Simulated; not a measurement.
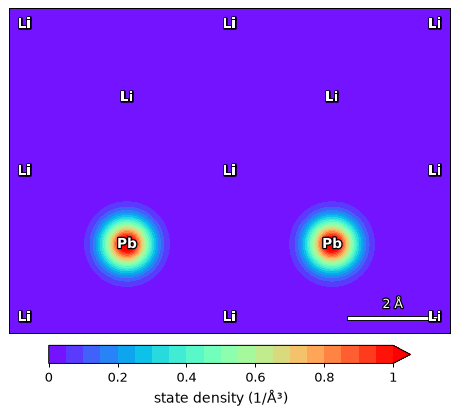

Figure. Li3Pb. Density of the Kohn–Sham states from −16.80 to −16.68 eV about the Fermi level (a separate group of bands (semicore or deep states)), scaled to one electron a cell: a map on the (010) plane of the conventional cell.

Space group I4/mmm. Spin-orbit coupling, left out here, splits and shifts the levels of such heavy elements, by tenths of an eV up to several eV. The cell comes from a database of computed structures, not from a measurement.

The calculation used DFT r2SCAN, scalar-relativistic, plane waves, PAW.

In a PAW calculation such maps are meaningful between the atoms, not at the nuclei.

Describe these states.

Projected on a minimal set of atomic orbitals (Löwdin), they are Pb 5d (over 95 %).
- In space (atomic cells sized by Bader volumes) the density divides as Pb over 95 % and Li little.
- It nearly vanishes midway along the shortest Li–Li contact.
- It nearly vanishes midway along the shortest Li–Pb contact.
- The group holds 10 electrons when full, in the cell of the calculation (4 atoms).
- Little of the density lies between the atoms' surroundings.

Of two timed runs behind this (inputs of 4 atoms), the shorter took 28 s of wall time and the longer 75 s, on one thread of Arm Neoverse N1. Launch command: `dft run input.yaml --threads 1 --pin off --max-ram 2560MiB --backend cpu --events-out ev --progress --plain --runs-dir out`. The hosts were shared with other jobs. The program was a development build.
